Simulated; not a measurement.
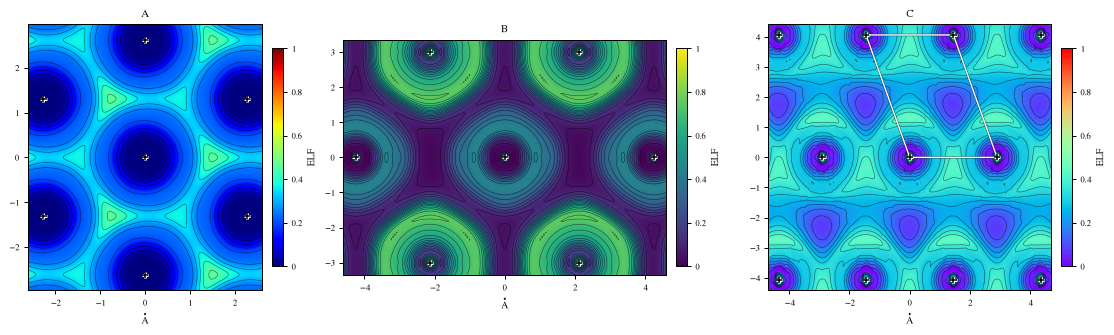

The ELF of 3 systems, each on a plane through atoms (crosses mark nuclei in the plane).

All numbers below come from Kohn-Sham DFT of a periodic cell, PBEsol, built-in PAW.

System 1: Zn, the (001) plane of the conventional cell. Space group C2/m; a structure from a database of computed crystals, not necessarily the ambient phase.

```
Zn
1.0
     4.53634    0.00000    0.00000
     0.00000    2.61697    0.00000
    -1.59172    0.00000    7.30041
Zn
6
Direct
  0.27802 0.50000 0.33450
  0.77802 0.00000 0.33450
  0.22198 0.00000 0.66550
  0.72198 0.50000 0.66550
  0.00000 0.00000 0.00000
  0.50000 0.50000 0.00000
```

System 2: Ga, the (010) plane of the conventional cell. Space group P-1; changed on purpose from its base cell (atoms moved at random by about 0.05 A); computed pressure about −2 GPa in this cell.

```
Ga
1.0
     2.90000    0.00000    0.00000
     0.00000    0.00000   -3.17000
    -1.45000    4.06500    0.00000
Ga
2
Direct
  0.86872 0.75491 0.72891
  0.13128 0.24509 0.27109
```

System 3: TlI, the (110) plane of the conventional cell. Space group Pm-3m.

```yaml
crystal:
  lattice:
    - [4.25324, 0.00000, 0.00000]
    - [0.00000, 4.25324, 0.00000]
    - [0.00000, 0.00000, 4.25324]
  atoms:
    - { symbol: Tl, position: [0.00000, 0.00000, 0.00000] }
    - { symbol: I, position: [0.50000, 0.50000, 0.50000] }
```

Match each panel to its system.

Answer. Panel A is system 1, Zn: the plane holds Zn. Zn–Zn (2.62 Å): the ELF is about 0.35 at the midpoint. Panel B is system 3, TlI: the plane holds Tl and I. Tl–I (3.68 Å): the ELF peaks at about 0.75 in the valence shell of I, 1.3 Å from its nucleus, and drops to about 0.10 between the two atoms. Panel C is system 2, Ga: the plane holds Ga. Ga–Ga (2.90 Å): the ELF is about 0.40 at the midpoint.

Time and hardware: 3 timed runs behind this (PBEsol single point; inputs of 2 to 3 atoms) took 2.4 to 13 s of wall time each, on 1 to 2 threads of Arm Neoverse N1 or Intel Xeon at 2.3 GHz. Launch command of the longest: `dft run input.yaml --threads 1 --pin off --max-ram 3584MiB --backend cpu --events-out ev --progress --plain --runs-dir out`. The hosts were shared, and the program was a development build.
